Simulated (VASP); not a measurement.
```
CELL_PARAMETERS angstrom
6.49779 0.00000 0.00000
0.00000 6.82894 0.00000
0.00000 0.00000 6.82804
ATOMIC_POSITIONS crystal
Sn 0.75000 0.25000 0.25000
Sn 0.25000 0.75000 0.75000
Sn 0.25000 0.25000 0.25000
Sn 0.75000 0.75000 0.75000
Sn 0.00000 0.25000 0.75360
Sn 0.50000 0.75000 0.25360
Sn 0.00000 0.75000 0.24640
Sn 0.50000 0.25000 0.74640
O 0.24728 0.25000 0.55650
O 0.74728 0.75000 0.05650
O 0.25272 0.75000 0.05650
O 0.75272 0.25000 0.55650
O 0.00000 0.05650 0.24594
O 0.50000 0.55649 0.74594
O 0.00000 0.44350 0.24594
O 0.50000 0.94350 0.74594
O 0.50000 0.05650 0.25406
O 0.00000 0.55649 0.75406
O 0.24728 0.75000 0.44350
O 0.74728 0.25000 0.94350
O 0.50000 0.44351 0.25406
O 0.00000 0.94350 0.75406
O 0.25272 0.25000 0.94350
O 0.75272 0.75000 0.44350
```

Space group Imma; a cell that goes back to a database of computed crystals (as listed there, or changed since), not necessarily the ambient phase; computed pressure about −6 GPa in this cell.

Theory: Kohn-Sham DFT of a periodic cell, PBEsol, VASP PAW PBE potentials, recommended in VASP 6.6.1.

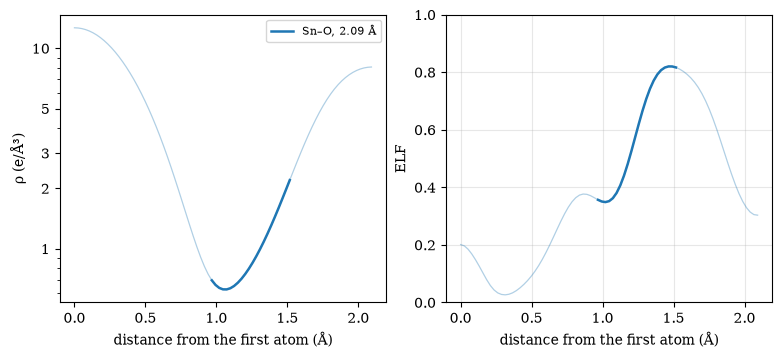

SnO₂. Valence pseudo-density and ELF along straight lines between neighbouring atoms. Thin, pale parts lie inside the atomic spheres.

Core electrons are frozen (PAW), and the valence fields are smoothed inside the atomic spheres.

Question: What can be read from the curves?

Answer: Sn–O (2.09 Å): ρ at the midpoint is about 0.63 e/Å³; the ELF peaks at about 0.80 in the valence shell of O, 0.6 Å from its nucleus, and drops to about 0.35 between the two atoms.

Run time: the VASP run behind this (12 atoms in its input) took 5.2 min on one MPI rank of Intel Xeon 6975P-C (Granite Rapids). Launch command: `mpirun -np 1 vasp_std > vasp.out`. The host was shared with other jobs.
